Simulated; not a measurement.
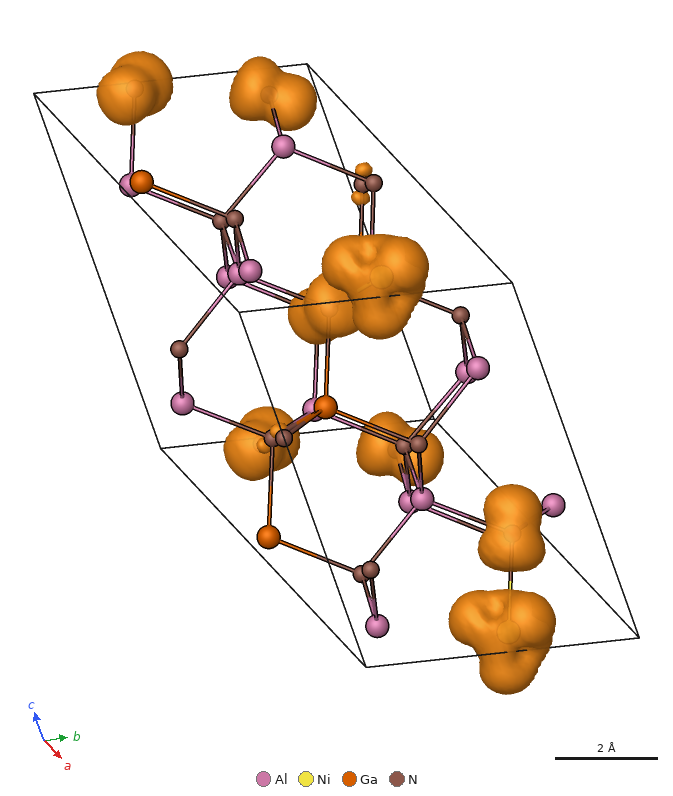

Al12Ga3NiN16 (cell with a defect). Isosurfaces of the spin density (up minus down) at +0.04 (orange) and −0.04 e/Å³ (purple), seen at an oblique angle. Sticks mark near contacts.

Spin-polarised.

Computed with an electronic-structure code, DFT PBE, scalar-relativistic, plane waves, PAW.

The density is the valence pseudo-density of a PAW calculation; it isn't the true density close to the nuclei.

Which atoms carry the moments, and with what signs?

Answer. The largest spin moments sit on Ni: +1.6 μB in one cell of 32 atoms, with smaller moments on other sites: N (up to +0.19 μB): with much of the spin spread outside that site. The cell of the calculation (32 atoms) carries 3.0 μB of net spin moment.

Run time: the PBE relaxation behind this (32 atoms in its input) needed 54 s on 4 threads of Intel Xeon Platinum 8488C (Sapphire Rapids), with a peak memory of 1.2 GiB. The host was shared, so the time is rough. The program was a development build.
